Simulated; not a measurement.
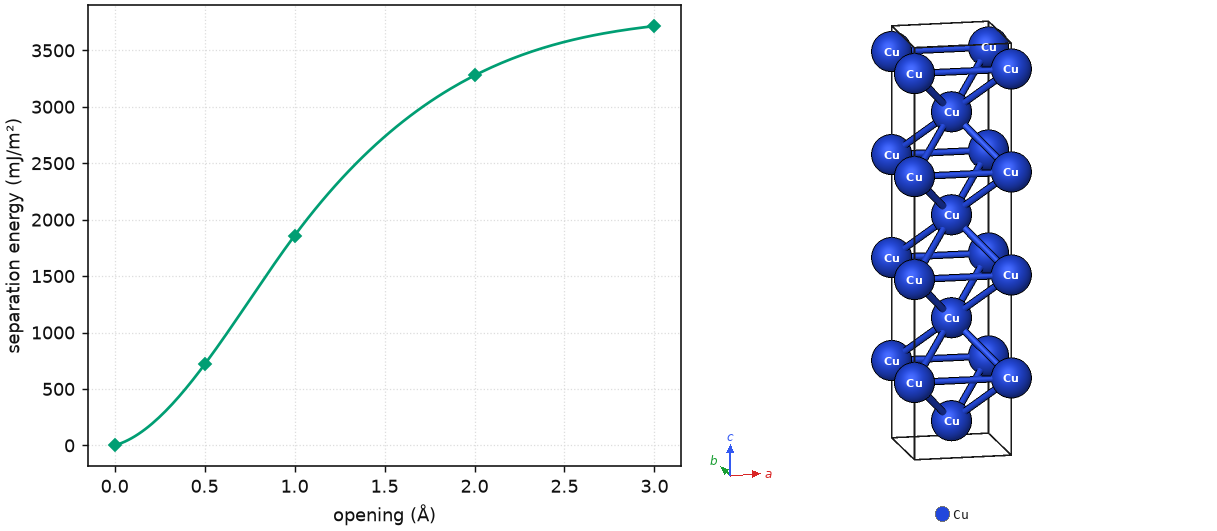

The picture above shows the separation energy against opening for Cu, space group I4/mmm (No. 139). The cell is drawn beside the plot.

Structure:
```xyz
8
Lattice="0.0000 0.0000 -2.7200 -2.8902 0.0000 0.0000 0.0000 11.5607 0.0000" Properties=species:S:1:pos:R:3 pbc="T T T"
Cu   -1.4451    0.7225   -1.3600
Cu    0.0000   10.8382    0.0000
Cu   -1.4451    3.6127   -1.3600
Cu    0.0000    2.1676    0.0000
Cu   -1.4451    6.5029   -1.3600
Cu    0.0000    5.0578    0.0000
Cu   -1.4451    9.3931   -1.3600
Cu    0.0000    7.9480    0.0000
```

Method: rigid opening of a crystal across a plane by lengthening cell vector c along the normal, one cut a cell, unrelaxed, by plane-wave density functional theory with PAW datasets, free energies less that of the undisturbed cell; scalar-relativistic. Level: PBEsol, no spin polarisation.

| setting | value |
| --- | --- |
| wave cutoff | 420 eV |
| k mesh | 21×20×5 |
| occupations | Gaussian |
| smearing width | 0.15 eV |
| k shift | (0, 0, 0) (mesh steps) |
| start | relaxed |
| height of the cut | 0 (fraction of cell vector c) |

Question: How does the separation energy vary with opening?

Answer: It rises from 0.0 mJ/m² at opening 0.0 Å to 3715.0 mJ/m² at 3.0 Å.

Run times: 5 of the runs behind this (PBEsol single point; inputs of 8 atoms) needed 63 s to 2.5 min of wall time each (median 79 s), on 2 threads of Intel Xeon Platinum 8259CL (Skylake/Cascade Lake). Launch command: `dft run input.yaml --threads 2 --pin off --max-ram 5120MiB --backend cpu --events-out ev --progress --plain --runs-dir out`. The hosts were shared, and the program was a development build.
